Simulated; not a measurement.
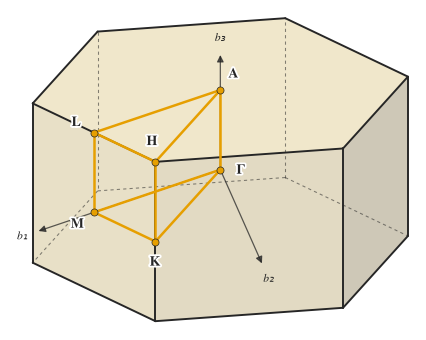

The first Brillouin zone and its special points. Crystal: AlAs, the end point of a relaxation with DFT PBEsol, scalar-relativistic, plane waves, PAW; the starting structure was generated, so it need not be a known form of this composition. Geometry calculated from the standardised cell; symmetry tolerance 0.002 Å.

Space group P6_3mc (No. 186); a = 4.004 Å, b = 4.004 Å, c = 6.580 Å, α = 90.00°, β = 90.00°, γ = 120.00°.

Labels and path follow the convention of Hinuma et al. (2017), as computed by seekpath; the arrows show the directions of the reciprocal primitive vectors b₁, b₂, b₃, in which coordinates are given; lengths include the factor 2π.

Q: List the special points with their coordinates and distances from Γ.

A:
```
point   k₁   k₂   k₃  length of k (1/Å)
    Γ    0    0    0              0.000
    A    0    0  1/2              0.477
    K  1/3  1/3    0              1.046
    H  1/3  1/3  1/2              1.150
    M  1/2    0    0              0.906
    L  1/2    0  1/2              1.024
```

Q: What is the zone's volume?

A: (2π)³ over the primitive cell's volume of 91.34 Å³: 2.72 Å⁻³.

Cost: the PBEsol cell relaxation behind this (4 atoms in its input) took 31 s of wall time on one thread of AMD EPYC 7R43 (Zen 3), with a peak memory of 0.41 GiB. Launch command: `dft run input.yaml --threads 1 --pin off --max-ram 2560MiB --backend cpu --events-out ev --progress --plain --runs-dir out`. The host was shared with other jobs. The program was a development build.
